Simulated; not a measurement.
A periodic structure is given below.

```
Sn Sb
1.0
     6.13000    0.00000    0.00000
     0.00000    6.13000    0.00000
     0.00000    0.00000    6.13000
Sn Sb
4 4
Cartesian
  0.0000 0.0000 0.0000
  0.0000 3.0650 3.0650
  3.0650 0.0000 3.0650
  3.0650 3.0650 0.0000
  3.0650 0.0000 0.0000
  3.0650 3.0650 3.0650
  0.0000 0.0000 3.0650
  0.0000 3.0650 0.0000
```

Work out the structure from the coordinates.

Chemical formula SnSb. The structure has Fm-3m (No. 225) symmetry and a face-centred cubic lattice. Type of structure: rock salt (NaCl type). Counting shared atoms by their share gives 4 Sn, 4 Sb, or 8 atoms. Each Sn atom is coordinated by six Sb in an octahedral arrangement at 3.07 Å. The Sb atoms are each bonded to six Sn in an octahedral arrangement at 3.07 Å. The bonds build a three-dimensional framework.

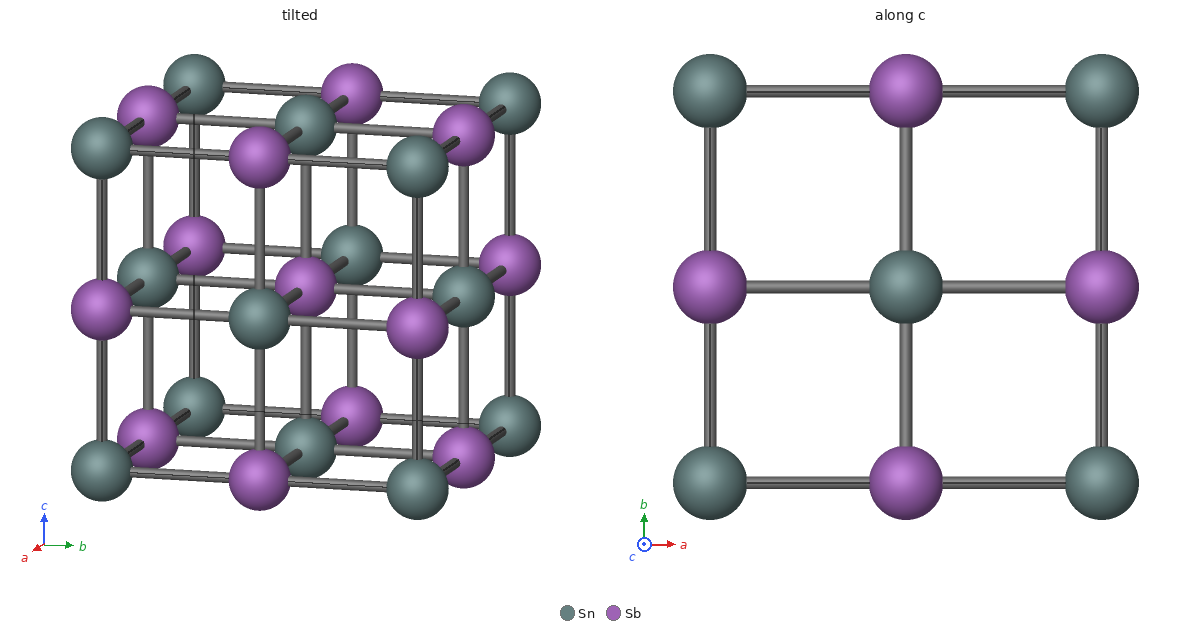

Drawn in the ball-and-stick manner and seen slightly off an axis and along the c axis. The frame is the conventional unit cell; atoms at its boundary are shown with their periodic copies. Colours: tin teal, antimony purple.

The structure was taken from a structure as deposited in the Crystallography Open Database. Earlier steps of the study may have refined or changed the cell and positions. The program was used for an electronic-structure calculation on it.

Time and hardware: the PBEsol single point with spin-orbit coupling behind this (2 atoms in its input) took 2.6 min of wall time on 4 threads of AMD EPYC 9R45 (Zen 5), with a peak memory of 1.2 GiB. The command was `dft run input.yaml --threads 4 --pin off --max-ram 9216MiB --backend cpu --events-out ev --progress --plain --runs-dir out`. The host was shared, and the program was a development build.
